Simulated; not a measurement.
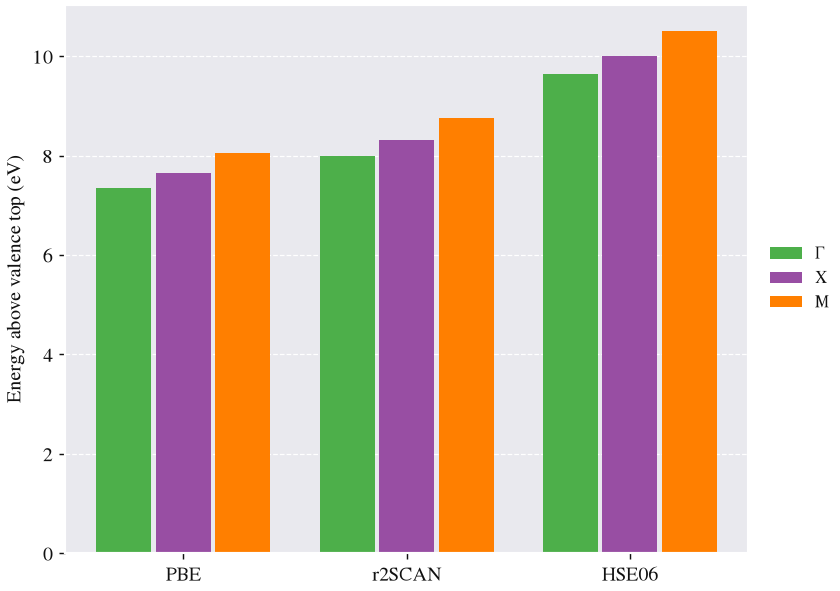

Lowest conduction level at each named k point, counted from the valence-band top at X, by several methods on one cell of N, space group P2_13 (No. 198), 8 atoms in the cell, relaxed with r2SCAN+rVV10; cubic a = 5.473 Å. All runs are without spin-orbit coupling and carry no moments.

| method | program | Γ (eV) | X (eV) | M (eV) |
| --- | --- | --- | --- | --- |
| PBE | unnamed code | 7.34 | 7.65 | 8.06 |
| r2SCAN | unnamed code | 8.00 | 8.32 | 8.75 |
| HSE06 | unnamed code | 9.64 | 10.01 | 10.51 |

One method is left out: PBE0. Predict its row. It was run as: PBE0, built-in PAW set, 4×4×4 k mesh, 420 eV cutoff, fixed occupations.

Answer. PBE0 keeps the long-range exact exchange that HSE06 screens off, so it lies above HSE06, here by 0.81 eV at Γ. PBE0 gives 10.45 eV at Γ, 10.82 eV at X and 11.32 eV at M, which is +3.11 eV from PBE at Γ.

Does PBE0 shift these levels rigidly from PBE?

Answer. The shifts are +3.11 eV at Γ, +3.17 eV at X and +3.26 eV at M, and at points that aren't plotted +3.27 eV (R): over the named points that both runs hold, a spread of 0.16 eV on a mean of 3.20 eV, so one shift describes them well.

How do the methods rank at Γ?

Answer. From low to high: PBE 7.34, r2SCAN 8.00, HSE06 9.64, PBE0 10.45 eV.

Settings. PBE: built-in PAW set, 6×6×6 k mesh, 420 eV cutoff, Fermi-Dirac smearing of 0.02 eV. r2SCAN: built-in PAW set, 6×6×6 k mesh, 500 eV cutoff, fixed occupations. HSE06: built-in PAW set, 4×4×4 k mesh, 420 eV cutoff, fixed occupations.

The cell comes from a database of computed structures, and whether it is the stable form of this composition wasn't checked. r2SCAN, HSE06 and PBE0: the PAW data sets were made with another functional. LDA, GGA and most meta-GGA functionals understate gaps.

Wall-clock times with 8 atoms in the input: PBE band structure, 4.4 s; r2SCAN single point, 5 s; PBE0 single point, 49 s; HSE06 single point, 51 s. They ran on 4 threads of Arm Neoverse V2. Launch command: `dft run input.yaml --threads 4 --pin off --max-ram 6451MiB --backend cpu --events-out ev --progress --plain --runs-dir out`. Each time covers all that its run computed. The hosts were shared with other jobs. The program was a development build.
